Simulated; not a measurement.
Read the following structure.

```
Se O
1.0
     4.58571    0.00000    0.00000
     0.00000    6.66029    0.00000
     0.00000    0.00000   10.78890
Se O
4 12
Direct
  0.48063 0.91121 0.46282
  0.51937 0.41121 0.03718
  0.01937 0.08879 0.96282
  0.98063 0.58879 0.53718
  0.22986 0.70554 0.42622
  0.77014 0.20554 0.07378
  0.27014 0.29446 0.92622
  0.72986 0.79446 0.57378
  0.31712 0.07591 0.54609
  0.68288 0.57591 0.95391
  0.18288 0.92409 0.04609
  0.81712 0.42409 0.45391
  0.64273 0.94790 0.33313
  0.35727 0.44790 0.16687
  0.85727 0.05210 0.83313
  0.14273 0.55210 0.66687
```

Describe what this structure looks like.

The formula is SeO3. The atoms follow space group P2_12_12_1 (No. 19); the Bravais lattice is primitive orthorhombic. The cell comprises 4 formula units: 4 Se, 12 O. The polyhedra are SeO4 tetrahedra; they share corners. The coordination shell of Se holds four O in a distorted tetrahedral arrangement at 1.60 to 1.83 Å. O takes three kinds of site: 4a with two Se in a bent arrangement at 1.83 Å; 4a with one Se at 1.60 Å; 4a with one Se at 1.60 Å. The bonds build SeO3 chains along [100].

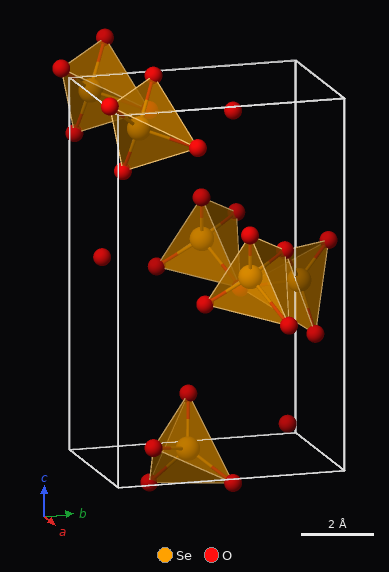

Crystal structure, polyhedral style, seen slightly off an axis. The lines enclose the conventional unit cell; boundary atoms appear with their images. Some atoms of the next cells are drawn as well. Colours: selenium orange, oxygen red.

The initial geometry was a structure listed in the Materials Project. Atoms and cell were optimised with the program, DFT PBE, scalar-relativistic, plane waves, PAW.

Time and hardware: the PBE cell relaxation behind this (16 atoms in its input) took 8.4 min of wall time on one thread of Intel Xeon 6975P-C (Granite Rapids), with a peak memory of 0.84 GiB. Launch command: `dft run input.yaml --threads 1 --pin off --max-ram 2560MiB --backend cpu --events-out ev --progress --plain --runs-dir out`. The host was shared with other jobs. The program was a development build.
